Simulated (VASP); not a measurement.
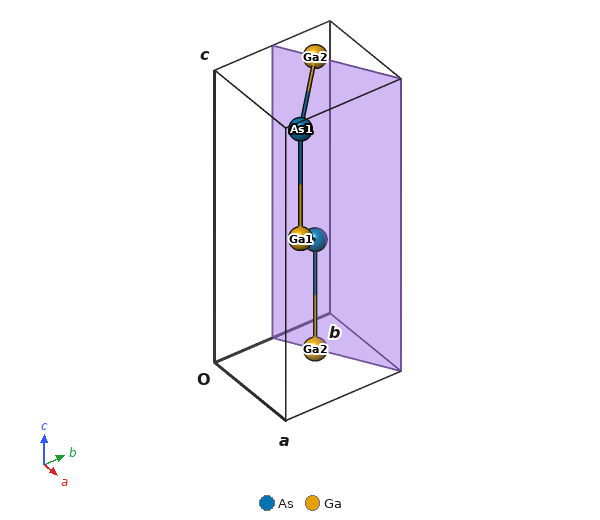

For GaAs, the end point of a relaxation with VASP Kohn-Sham DFT of a periodic cell, LDA, VASP PAW LDA potentials, recommended (VASP): the shaded plane is a symmetry element of the crystal. All values are computed from the atomic coordinates in the standard setting (tolerance 0.002 Å).

a = 3.954 Å, b = 3.954 Å, c = 6.518 Å, α = 90.00°, β = 90.00°, γ = 120.00°.

```tsv
atom	x	y	z
As1	0.6667	0.3333	0.8740
As2	0.3333	0.6667	0.3740
Ga1	0.6667	0.3333	0.5000
Ga2	0.3333	0.6667	0.0000
```

> Is it a mirror or a glide plane, and what is the operation?

It is a mirror plane, parallel to (1 −2 0), through (0.400, 0.700, 1/2): x, y, z → x, x−y+1, z.

> Onto which atom does it carry each atom (up to whole multiples of a, b and c)?

As1 → As1, As2 → As2, Ga1 → Ga1, Ga2 → Ga2.

Run time: the LDA cell relaxation behind this (4 atoms in its input) took 2.1 min of wall time on one MPI rank of AMD EPYC 9R45 (Zen 5). The command was `mpirun -np 1 vasp_std > vasp.out`. The host was shared with other jobs, which can slow a run.
